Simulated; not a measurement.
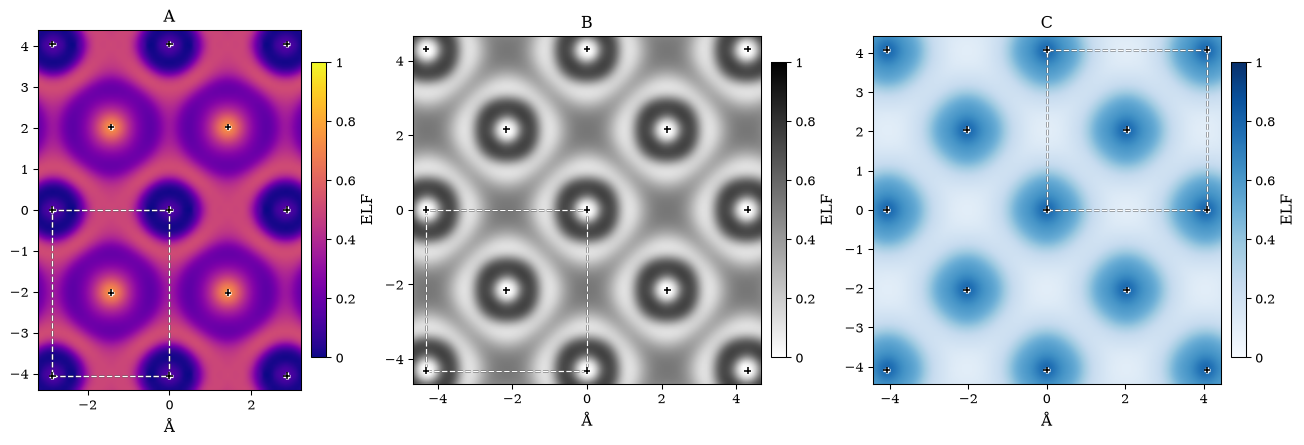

The ELF of 3 systems, each on a plane through atoms (crosses mark nuclei in the plane).

These are results of DFT PBEsol, scalar-relativistic, plane waves, PAW, not measurements.

System 1: Ta, the (100) plane of the conventional cell. Space group Fm-3m; changed on purpose from its base cell (volume × 1.10); computed pressure about −16 GPa in this cell; computed without spin polarisation.

System 2: AlNi, the (110) plane of the conventional cell. Space group Pm-3m; a cell that goes back to a database of computed crystals (as listed there, or changed since), not necessarily the ambient phase; computed without spin polarisation.

System 3: Au, the (010) plane of the conventional cell. Space group Fm-3m; a cell that goes back to a database of computed crystals (as listed there, or changed since), not necessarily the ambient phase.

```
Au
1.0
     4.08376    0.00000    0.00000
     0.00000    4.08376    0.00000
     0.00000    0.00000    4.08376
Au
4
Direct
  0.00000 0.00000 0.00000
  0.50000 0.50000 0.00000
  0.50000 0.00000 0.50000
  0.00000 0.50000 0.50000
```

Which map belongs to which system?

Panel A is system 2, AlNi: the plane holds Al and Ni. Al–Ni (2.48 Å): the ELF is about 0.40 at the midpoint. Panel B is system 1, Ta: the plane holds Ta. Ta–Ta (3.05 Å): the ELF is about 0.30 at the midpoint. Panel C is system 3, Au: the plane holds Au. Au–Au (2.89 Å): the ELF is about 0.20 at the midpoint; no localised pair shows between them.

Wall times: PBEsol single point (2 runs), 2.8 to 15 s each on one thread of Arm Neoverse V2; PBEsol cell relaxation (2 atoms), 11 s on one thread of Arm Neoverse V1. Launch command: `dft run input.yaml --threads 1 --pin off --max-ram 2560MiB --backend cpu --events-out ev --progress --plain --runs-dir out`. The times give a sense of scale, and aren't a controlled comparison. The hosts were shared, and the program was a development build.
